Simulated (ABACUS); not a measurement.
## SnS₂: 7 runs along one coordinate

System: SnS₂ (P-3m1, 3 atoms in the cell).
Method: Kohn-Sham DFT of a periodic cell, PBEsol, PseudoDojo NC SR 0.4.1 PBEsol standard, no spin polarisation (ABACUS 3.10.1).

The 7 runs differ only in the geometry, by an even scaling of the cell at fixed fractional positions. The structure derives from an entry of the Crystallography Open Database.

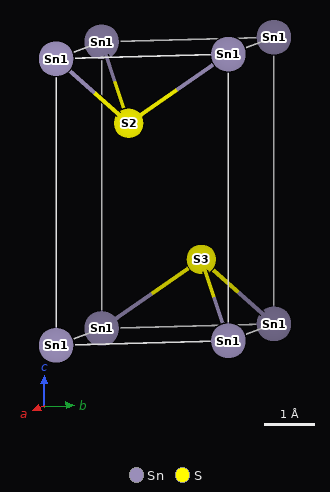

Figure 1. The structure of run 4 (ball-and-stick view of the cell of the calculation, seen at an oblique angle; atoms are numbered from 1 in the order of the input). An atom can appear more than once, as a periodic image.

### Input of run 4
```
INPUT_PARAMETERS
suffix              SnS2
calculation         scf
basis_type          pw
pseudo_dir          ./
symmetry            1
dft_functional      pbesol
ecutwfc             73
pseudo_rcut         7
nspin               1
nbands              17
ks_solver           dav
smearing_method     fd
smearing_sigma      0.00367493
scf_thr             1e-08
scf_nmax            100
mixing_type         broyden
mixing_beta         0.7
cal_force           1
cal_stress          1
kpar                4
```

### File STRU of run 4
```
ATOMIC_SPECIES
Sn 118.7100 Sn.upf
S 32.0600 S.upf

LATTICE_CONSTANT
1.8897261246

LATTICE_VECTORS
3.6390000000 0.0000000000 0.0000000000
-1.8195000000 3.1514664444 0.0000000000
0.0000000000 0.0000000000 5.8680000000

ATOMIC_POSITIONS
Direct

Sn
0.0
1
0.0000000000 0.0000000000 0.0000000000 1 1 1

S
0.0
2
0.6666666667 0.3333333333 0.7500000000 1 1 1
0.3333333333 0.6666666667 0.2500000000 1 1 1
```

### File KPT of run 4
```
K_POINTS
0
Gamma
8 8 5 0 0 0
```

Command:
```bash
OMP_NUM_THREADS=1 mpirun -np 4 abacus > log
```

Run 3 differs from it as follows:
```diff
-3.6390000000 0.0000000000 0.0000000000
--1.8195000000 3.1514664444 0.0000000000
-0.0000000000 0.0000000000 5.8680000000
+3.6145764453 0.0000000000 0.0000000000
+-1.8072882227 3.1303150256 0.0000000000
+0.0000000000 0.0000000000 5.8286162630
```

### Results, with one run withheld

```tsv
run	volume per atom (Å³)	free energy per atom, from the lowest run given (meV)	pressure (GPa)	gap on the mesh (eV)
1	21.086	38.66	7.68	1.48
2	21.535	20.46	5.37	1.44
3	21.983	?	?	?
4	22.432	1.75	1.47	1.35
5	22.880	0.00	−0.17	1.31
6	23.329	2.60	−1.64	1.27
7	23.778	9.10	−2.95	1.23
```

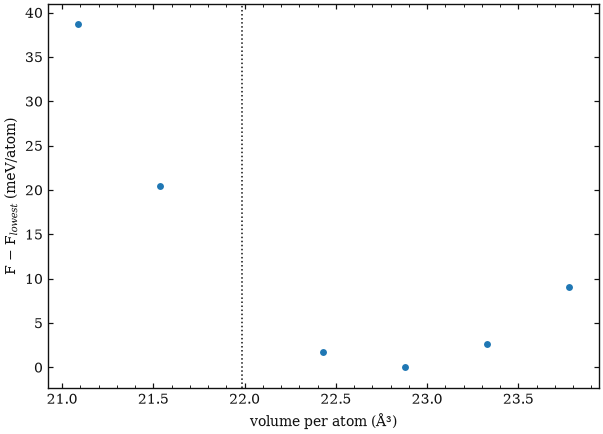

Figure 2. Free energy per atom of the runs given; the dotted line marks run 3.

Estimate the energy of run 3 from the others.

A cubic polynomial in V^(−2/3) (the Birch–Murnaghan form), fitted to the 6 runs given, misses them by under 0.01 meV per atom. With x = V^(−2/3) − 0.12557 Å⁻², it reads F = 1.3952 + 2185.7 x + 8.4092e+05 x² + 2.3345e+06 x³ (meV per atom). At run 3 it gives 8.39 meV per atom, and the run itself gives 8.38. The slope of the fit gives a pressure −dF/dV of 3.31 GPa there, and the run prints 3.31 GPa. The fit has its minimum at 22.829 Å³ per atom, where V d²F/dV² gives 80.1 GPa. Cell shape and fractional positions are held, so this is the stiffness under even scaling; the relaxed bulk modulus wasn't computed and can be far lower in a crystal of layers, chains or molecules like this one. The gap on the mesh goes, without turning, from 1.48 eV in run 1 to 1.23 eV in run 7; run 3 has 1.39 eV. These are gaps of this functional on this mesh, which can miss the band edges; they aren't the measured gap.

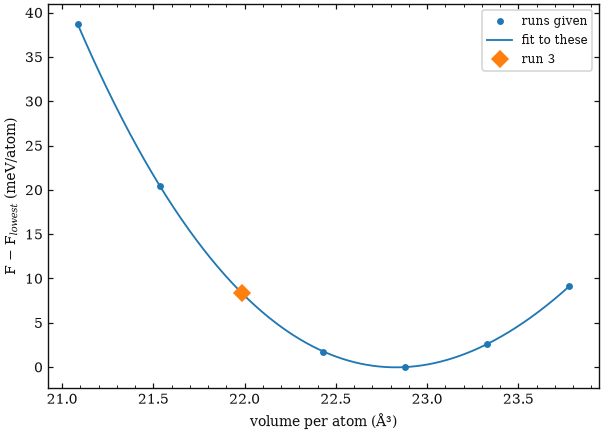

Figure 3. The fit and the withheld run.

### Some lines of the output (run 3)
```
[...]
                          Volume (Bohr^3) = 445.049
                             Volume (A^3) = 65.9493
 E_Fermi        0.5422773765         7.3780622164
 E_Fermi        0.5729438074         7.7953004151
 E_Fermi        0.5655314255         7.6944497854
 E_Fermi        0.5667254862         7.7106958137
 E_Fermi        0.5668973018         7.7130334854
 E_Fermi        0.5669615574         7.7139077278
 E_KS(sigma->0) -201.4166085011      -2740.4135474496
 E_Fermi        0.5669627180         7.7139235190
 final etot is -2740.4135475 eV
 EFERMI = 7.713923519 eV
 TOTAL-PRESSURE: 33.111172 KBAR
 !FINAL_ETOT_IS -2740.4135474885347321 eV
```

Cost: 7 timed runs behind this (PBEsol equation of state; inputs of 3 atoms) needed 9.2 to 14 s of wall time each (median 14 s), on 4 MPI ranks of Intel Xeon 6975P-C (Granite Rapids). The hosts were shared with other jobs.
